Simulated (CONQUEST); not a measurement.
# BN (P1) in CONQUEST: convergence with k mesh

Aim: find how far k mesh must go before the results for BN settle, at PBE. This setting moves, with any that are tied to it; all else stays.

All numbers are computed with CONQUEST 1.3; they aren't measurements. Logs are shortened: lines on timing, memory, paths and dates and some standing lists are left out, and cuts for length are marked.

## Step 1: The cell of the first run

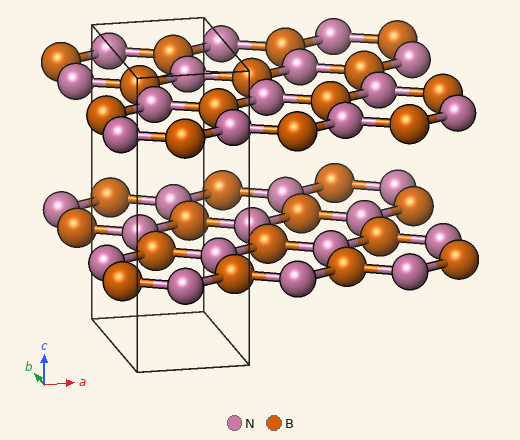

The structure, seen slightly off an axis (nitrogen pink, boron orange).

The cell isn't the ideal one: atoms moved at random.

## Step 2: With k mesh 2 × 1 × 1

Conquest_input reads:

```
IO.Title BN
IO.Coordinates coords.dat
IO.FractionalAtomicCoords T
IO.Iprint 2
IO.Iprint_init 1
General.NumberOfSpecies 2
General.PseudopotentialType hamann
AtomMove.TypeOfRun static
AtomMove.FullStress T
Grid.GridCutoff 150
DM.SolutionMethod diagon
Diag.MPMesh T
Diag.GammaCentred T
Diag.MPMeshX 2
Diag.MPMeshY 1
Diag.MPMeshZ 1
Diag.kT 0.00183747
minE.SCTolerance 1e-6
SC.MaxIters 100
IO.AtomChargeOutput T
%block ChemicalSpeciesLabel
1 14.010 N
2 10.810 B
%endblock
```

coords.dat reads:

```
    4.7209893936     0.0000000000     0.0000000000
    0.0000000000     8.1769934926     0.0000000000
    0.0000000000     0.0000000000    12.5396556452
8
  0.4908260000   0.8298920000   0.7482420000 1 T T T
  0.9908260000   0.3298920000   0.7482420000 1 T T T
  0.4990780000   0.1666400000   0.2502460000 1 T T T
  0.9990780000   0.6666400000   0.2502460000 1 T T T
  0.0068770000   0.3394180000   0.2481610000 2 T T T
  0.5068770000   0.8394180000   0.2481610000 2 T T T
  0.4961150000   0.1682630000   0.7522490000 2 T T T
  0.9961150000   0.6682630000   0.7522490000 2 T T T
```

Potentials or basis: PseudoDojo NC PBE, DZP, grid cutoff 150 Ha.

The run is started by

```
$ OMP_NUM_THREADS=1 Conquest
```

The log of the run:

```text
Simulation cell dimensions:     4.7210 a0 x     8.1770 a0 x    12.5397 a0

      Atomic coordinates (a0)
         Atom         X         Y         Z  Species
            1    2.3172    6.7860    9.3827        1
            2    4.6777    2.6975    9.3827        1
            3    2.3561    1.3626    3.1380        1
            4    4.7166    5.4511    3.1380        1
            5    0.0325    2.7754    3.1119        2
            6    2.3930    6.8639    3.1119        2
            7    2.3422    1.3759    9.4329        2
            8    4.7026    5.4644    9.4329        2

         Monkhorst-Pack mesh:   2 x   1 x   1 gamma-centred
        This calculation includes non-local pseudopotentials,
         with a maximum core radius of      6.81425162

    Job title: BN
    Job to be run: static calculation

[... 5 lines left out ...]
      Using Fermi-Dirac smearing

    Integration grid size:     32 x   48 x   72

    Integration grid spacing:  0.148 a0 x 0.170 a0 x 0.174 a0

    Number of species:  2
    --------------------------------------------------------
    |   #  mass (au)  Charge (e)  SF Rad (a0)  NSF  Label  |
    --------------------------------------------------------
    |   1     14.010       5.000        5.747   13  N      |
    |   2     10.810       3.000        7.141   13  B      |
    --------------------------------------------------------
          SCF tolerance:                 0.00000100
          SCF iterations:               100

    The functional used will be GGA PBE96

           radial cut-off to be used is taken to be max PAO cut-off radius for this species:    5.483972

           greatest ang. mom. for making density from PAOs:  2
[... 20 lines left out ...]
          (TS=0 as O(N) or entropic contribution is negligible)
          DFT Total Energy                 :       -53.440031136719931 Ha
          Total number of electrons        :        31.999998364363076
    PulayMixSC: Pulay iteration     2 residual:              0.47990E-02
          Harris-Foulkes Energy            :       -53.462709296906645 Ha
          (TS=0 as O(N) or entropic contribution is negligible)
          DFT Total Energy                 :       -53.460978321990694 Ha
          Total number of electrons        :        31.999998470647821
    PulayMixSC: Pulay iteration     3 residual:              0.17559E-02
          Harris-Foulkes Energy            :       -53.461671060678199 Ha
          (TS=0 as O(N) or entropic contribution is negligible)
[... 8 lines left out ...]
          Harris-Foulkes Energy            :       -53.461596935500417 Ha
          (TS=0 as O(N) or entropic contribution is negligible)
          DFT Total Energy                 :       -53.461596922476822 Ha
          Total number of electrons        :        31.999997995447067
    PulayMixSC: Pulay iteration     6 residual:              0.91361E-05
          Harris-Foulkes Energy            :       -53.461596956791240 Ha
          (TS=0 as O(N) or entropic contribution is negligible)
          DFT Total Energy                 :       -53.461596958565870 Ha
          Total number of electrons        :        31.999997980571621
    PulayMixSC: Pulay iteration     7 residual:              0.22330E-05
          Harris-Foulkes Energy            :       -53.461596958904238 Ha
          (TS=0 as O(N) or entropic contribution is negligible)
          DFT Total Energy                 :       -53.461596958803895 Ha
          Total number of electrons        :        31.999997975672052
    PulayMixSC: Pulay iteration     8 residual:              0.87003E-06
    PulayMixSC: Reached SCF tolerance of  0.87003E-06 after      8 iterations
      | Number of electrons      =        31.999998
      |* band energy as 2Tr[K.H] =       -17.480246579261621 Ha
      |  screened ion-ion energy =       -35.275799103912547 Ha
      |  Ha correction           =        -3.011554523923491 Ha
      |  XC correction           =         2.305990976996962 Ha
      |* Harris-Foulkes energy   =       -53.461596958904238 Ha
      |* DFT total energy        =       -53.461596958803895 Ha
      |  estimated accuracy      =        -0.000000000100343 Ha

    force: Forces on atoms (Ha/a0)
    force:  Atom   X              Y              Z
    force:     1   0.0122616216   0.0065846082   0.0069510763
    force:     2   0.0122616216   0.0065846082   0.0069510763
    force:     3   0.0156039271   0.0394702536  -0.0039372405
    force:     4   0.0156039271   0.0394702536  -0.0039372405
    force:     5  -0.0157787238  -0.0413934363   0.0034880550
    force:     6  -0.0157787238  -0.0413934363   0.0034880550
    force:     7  -0.0125459671  -0.0047990810  -0.0065875971
    force:     8  -0.0125459671  -0.0047990810  -0.0065875971

    force: Maximum force :        0.04139344(Ha/a0) on atom         5 in y direction
    force: Force Residual:        0.03262395 Ha/a0
    force: Total stress:        -37.98311640     0.19946565     0.03211445 GPa
                             0.19946565    -3.06426934    -0.04716397
                             0.03211445    -0.04716397    -3.26131748
    force: Average pressure:     14.76956774 GPa

    force: Finished force
    get_E_and_F: Change in energy during last step of electronic optimisation: -0.21130E-08

    BIBLIOGRAPHY: Please consider citing the following references in the conquest.bib file

    CONQUEST:         Bowler2002pt, Miyazaki2004, Nakata2020
    Basis:            Bowler2019
    DM:               Bowler:2006xr
    Pseudopotentials: Hamann2013, Bowler2019
    XC functional:    Perdew1996
```

Wall time 32 s (1 thread of AMD EPYC 9B45 (Zen 5), shared host); peak memory 1.1 GiB.

What came out:

```yaml
Free_energy: -1454.7642 eV
Pressure: 14.8 GPa
Largest_force: 2.285 eV/Å
Band_gap_on_the_k_mesh: 4.43 eV
```

## Step 3: With k mesh 3 × 2 × 1

Changes to Conquest_input since step 2:

```diff
@@ -13,4 +13,4 @@
 Diag.GammaCentred T
-Diag.MPMeshX 2
-Diag.MPMeshY 1
+Diag.MPMeshX 3
+Diag.MPMeshY 2
 Diag.MPMeshZ 1
```

coords.dat is that of step 2.

Potentials or basis: PseudoDojo NC PBE, DZP, grid cutoff 150 Ha.

The run is started by

```
$ OMP_NUM_THREADS=1 Conquest
```

It took 32 s on 1 thread of AMD EPYC 9B45 (Zen 5), shared host; peak memory 1.1 GiB.

What came out:

| Quantity | Value |
| --- | --- |
| Free energy | -1457.5083 eV |
| Pressure | 8.8 GPa |
| Largest force | 1.702 eV/Å |
| Band gap on the k mesh | 4.24 eV |

## Step 4: With k mesh 4 × 2 × 2

Changes to Conquest_input since step 3:

```diff
@@ -13,5 +13,5 @@
 Diag.GammaCentred T
-Diag.MPMeshX 3
+Diag.MPMeshX 4
 Diag.MPMeshY 2
-Diag.MPMeshZ 1
+Diag.MPMeshZ 2
 Diag.kT 0.00183747
```

coords.dat is that of step 3.

The run is started by

```
$ OMP_NUM_THREADS=1 Conquest
```

Wall time 36 s (1 thread of AMD EPYC 9B45 (Zen 5), shared host); peak memory 1.1 GiB.

Results:

```
Free energy            : -1457.7445 eV
Pressure               : 8.2 GPa
Largest force          : 1.587 eV/Å
Band gap on the k mesh : 4.16 eV
```

## Step 5: With k mesh 5 × 3 × 2

Changes to Conquest_input since step 4:

```diff
@@ -13,4 +13,4 @@
 Diag.GammaCentred T
-Diag.MPMeshX 4
-Diag.MPMeshY 2
+Diag.MPMeshX 5
+Diag.MPMeshY 3
 Diag.MPMeshZ 2
```

coords.dat is that of step 4.

The run is started by

```
$ OMP_NUM_THREADS=1 Conquest
```

It took 39 s on 1 thread of AMD EPYC 9B45 (Zen 5), shared host; peak memory 1.1 GiB.

What came out:

| Property | Result |
| --- | --- |
| Free energy | -1457.8538 eV |
| Pressure | 8.0 GPa |
| Largest force | 1.492 eV/Å |
| Band gap on the k mesh | 4.16 eV |

## Step 6: With k mesh 6 × 4 × 3

Changes to Conquest_input since step 5:

```diff
@@ -13,5 +13,5 @@
 Diag.GammaCentred T
-Diag.MPMeshX 5
-Diag.MPMeshY 3
-Diag.MPMeshZ 2
+Diag.MPMeshX 6
+Diag.MPMeshY 4
+Diag.MPMeshZ 3
 Diag.kT 0.00183747
```

coords.dat is that of step 5.

Potentials or basis: PseudoDojo NC PBE, DZP, grid cutoff 150 Ha.

The run is started by

```
$ OMP_NUM_THREADS=1 Conquest
```

It took 49 s on 1 thread of AMD EPYC 9B45 (Zen 5), shared host; peak memory 1.1 GiB.

Results (log left out):

```yaml
Free_energy: -1457.8733 eV
Pressure: 7.9 GPa
Largest_force: 1.481 eV/Å
Band_gap_on_the_k_mesh: 4.22 eV
```

## Step 7: With k mesh 8 × 5 × 3

Changes to Conquest_input since step 6:

```diff
@@ -13,4 +13,4 @@
 Diag.GammaCentred T
-Diag.MPMeshX 6
-Diag.MPMeshY 4
+Diag.MPMeshX 8
+Diag.MPMeshY 5
 Diag.MPMeshZ 3
```

coords.dat is that of step 6.

The run is started by

```
$ OMP_NUM_THREADS=1 Conquest
```

Run time: 55 s. Hardware: 1 thread of AMD EPYC 9B45 (Zen 5), shared host; peak memory 1.1 GiB.

The run converged. Its results:

* Free energy: -1457.8747 eV
* Pressure: 7.9 GPa
* Largest force: 1.476 eV/Å
* Band gap on the k mesh: 4.18 eV

## Step 8: With k mesh 9 × 5 × 4

Changes to Conquest_input since step 7:

```diff
@@ -13,5 +13,5 @@
 Diag.GammaCentred T
-Diag.MPMeshX 8
+Diag.MPMeshX 9
 Diag.MPMeshY 5
-Diag.MPMeshZ 3
+Diag.MPMeshZ 4
 Diag.kT 0.00183747
```

coords.dat is that of step 7.

The run is started by

```
$ OMP_NUM_THREADS=1 Conquest
```

It took 71 s on 1 thread of AMD EPYC 9B45 (Zen 5), shared host; peak memory 1.1 GiB.

Results (log left out):

* Free energy: -1457.8748 eV
* Pressure: 7.9 GPa
* Largest force: 1.475 eV/Å
* Band gap on the k mesh: 4.20 eV

## Step 9: With k mesh 11 × 6 × 4

Changes to Conquest_input since step 8:

```diff
@@ -13,4 +13,4 @@
 Diag.GammaCentred T
-Diag.MPMeshX 9
-Diag.MPMeshY 5
+Diag.MPMeshX 11
+Diag.MPMeshY 6
 Diag.MPMeshZ 4
```

coords.dat is that of step 8.

Potentials or basis: PseudoDojo NC PBE, DZP, grid cutoff 150 Ha.

The run is started by

```
$ OMP_NUM_THREADS=1 Conquest
```

It took 95 s on 1 thread of AMD EPYC 9B45 (Zen 5), shared host; peak memory 1.1 GiB.

It converged, with:

| Property | Result |
| --- | --- |
| Free energy | -1457.8750 eV |
| Pressure | 7.9 GPa |
| Largest force | 1.475 eV/Å |
| Band gap on the k mesh | 4.17 eV |

## Step 10: With k mesh 13 × 8 × 5

Changes to Conquest_input since step 9:

```diff
@@ -13,5 +13,5 @@
 Diag.GammaCentred T
-Diag.MPMeshX 11
-Diag.MPMeshY 6
-Diag.MPMeshZ 4
+Diag.MPMeshX 13
+Diag.MPMeshY 8
+Diag.MPMeshZ 5
 Diag.kT 0.00183747
```

coords.dat is that of step 9.

The run is started by

```
$ OMP_NUM_THREADS=1 Conquest
```

It took 2.3 min on 1 thread of AMD EPYC 9B45 (Zen 5), shared host; peak memory 1.1 GiB.

The run converged. Its results:

```yaml
Free_energy: -1457.8750 eV
Pressure: 7.9 GPa
Largest_force: 1.475 eV/Å
Band_gap_on_the_k_mesh: 4.17 eV
```

## Step 11: With k mesh 15 × 9 × 6

Changes to Conquest_input since step 10:

```diff
@@ -13,5 +13,5 @@
 Diag.GammaCentred T
-Diag.MPMeshX 13
-Diag.MPMeshY 8
-Diag.MPMeshZ 5
+Diag.MPMeshX 15
+Diag.MPMeshY 9
+Diag.MPMeshZ 6
 Diag.kT 0.00183747
```

coords.dat is that of step 10.

The run is started by

```
$ OMP_NUM_THREADS=1 Conquest
```

Wall time 3.3 min (1 thread of AMD EPYC 9B45 (Zen 5), shared host); peak memory 1.1 GiB.

Results (log left out):

```yaml
Free_energy: -1457.8750 eV
Pressure: 7.9 GPa
Largest_force: 1.475 eV/Å
Band_gap_on_the_k_mesh: 4.16 eV
```

## Step 12: The series at a glance

```tsv
k mesh	energy less the tightest run, at zero smearing (meV/atom)	pressure (GPa)	largest force (eV/Å)	gap on the mesh (eV)	SCF cycles	CPU time (s)	peak memory (GiB)
2 × 1 × 1	388.85	14.77	2.285	4.431	8	31	1.1
3 × 2 × 1	45.83	8.77	1.702	4.240	8	32	1.1
4 × 2 × 2	16.32	8.25	1.587	4.160	8	36	1.1
5 × 3 × 2	2.65	7.95	1.492	4.164	8	39	1.1
6 × 4 × 3	0.22	7.88	1.481	4.225	8	49	1.1
8 × 5 × 3	0.04	7.88	1.476	4.175	8	55	1.1
9 × 5 × 4	0.02	7.88	1.475	4.205	8	71	1.1
11 × 6 × 4	0.00	7.88	1.475	4.170	8	95	1.1
13 × 8 × 5	0.00	7.88	1.475	4.166	8	140	1.1
15 × 9 × 6	0.00	7.88	1.475	4.159	8	200	1.1
```

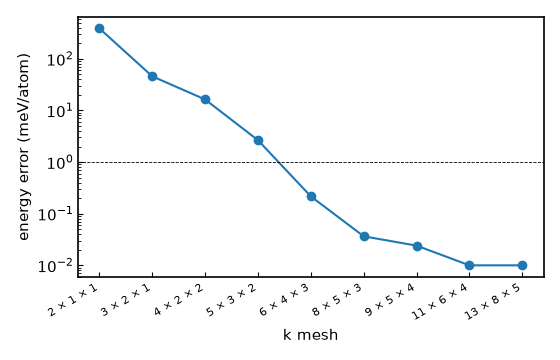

Size of the energy error against the tightest run, which is left out; errors under 0.01 meV/atom are drawn at 0.01, and the dashed line marks 1 meV/atom.

Against the tightest run, the energy stays within 1 meV/atom from 6 × 4 × 3 on; the pressure stays within 0.1 GPa from 5 × 3 × 2 on; the largest force stays within 0.005 eV/Å from 8 × 5 × 3 on; the gap on the mesh stays within 0.01 eV from 13 × 8 × 5 on. Meshes of other sizes hit other points, so gaps and Fermi surfaces needn't settle smoothly. The tightest run that finished is the yardstick and may itself not be fully converged.

Caveats: an odd mesh through Γ misses points on the zone boundary, where band edges often lie; the basis of atomic orbitals isn't converged, which shifts pressures, moduli and gaps.
